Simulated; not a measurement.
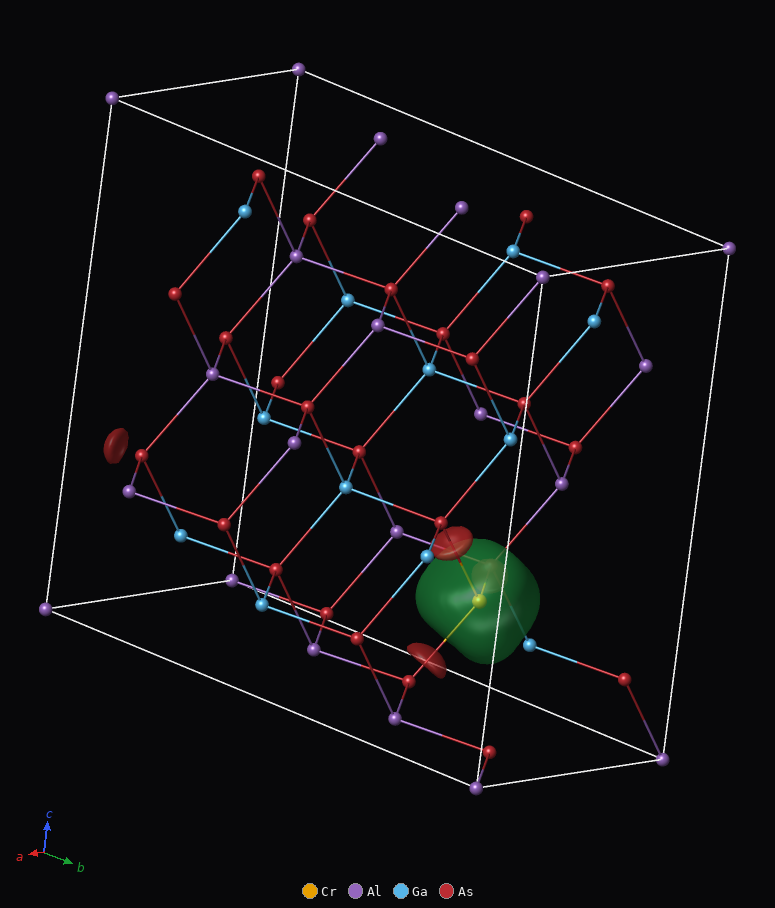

The picture shows: Al11CrGa12As24 (cell with a defect). Isosurfaces of the magnetisation density (up minus down) at +0.03 (green) and −0.03 e/Å³ (red), seen at an oblique angle. Sticks mark near contacts.

Spin-polarised.

Method: DFT PBE, scalar-relativistic, plane waves, PAW.

In a PAW calculation such maps are meaningful between the atoms, not at the nuclei.

Where is the spin, and how is it ordered?

Answer. The largest spin moments sit on Cr: +2.8 μB in one cell of 48 atoms, with smaller moments on other sites: As (up to −0.06 μB): a single local moment. The cell of the calculation (48 atoms) carries 3.0 μB of net spin moment.

The PBE relaxation behind this (48 atoms in its input) took 3.9 min of wall time on 4 threads of Intel Xeon 6975P-C (Granite Rapids), with a peak memory of 7.1 GiB. The host was shared with other jobs. The program was a development build.
